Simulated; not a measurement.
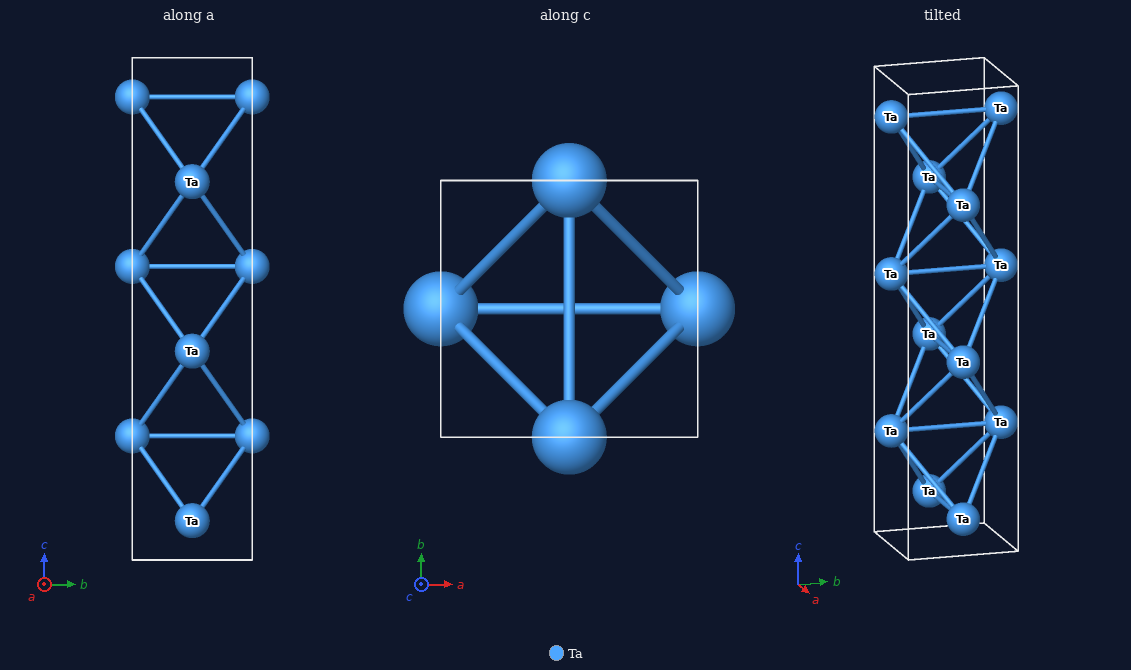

The image is a ball-and-stick drawing of a crystal, viewed along the a axis, along the c axis and slightly off an axis. The conventional unit cell is outlined; an atom on or near a face, edge or corner is repeated at each equivalent position.

Lattice parameters: a = 2.95 Å, b = 2.95 Å, c = 12.38 Å, α = 90.00°, β = 90.00°, γ = 90.00°.

> How many atoms does the cell contain?

6 (tantalum), counting shared atoms by their share.

> Identify the space group.

P4/nmm (No. 129), with Ta on 2c, Ta on 2c and Ta on 2c.

> Describe the bonded network.

The bonds build a three-dimensional framework.

The model was built from a structure as deposited in the Crystallography Open Database. The crystal was then opened or pressed together across a cut. It was run through an electronic-structure code as a DFT input.

At this level of theory the run's own cell isn't at rest (forces up to 0.8 eV/Å), so its distances can differ from those at equilibrium, the more so the softer the solid.

The PBEsol single point behind this (6 atoms in its input) took 7.1 s on 2 threads of AMD EPYC 9R45 (Zen 5), with a peak memory of 0.92 GiB. The host was shared with other jobs. The program was a development build.
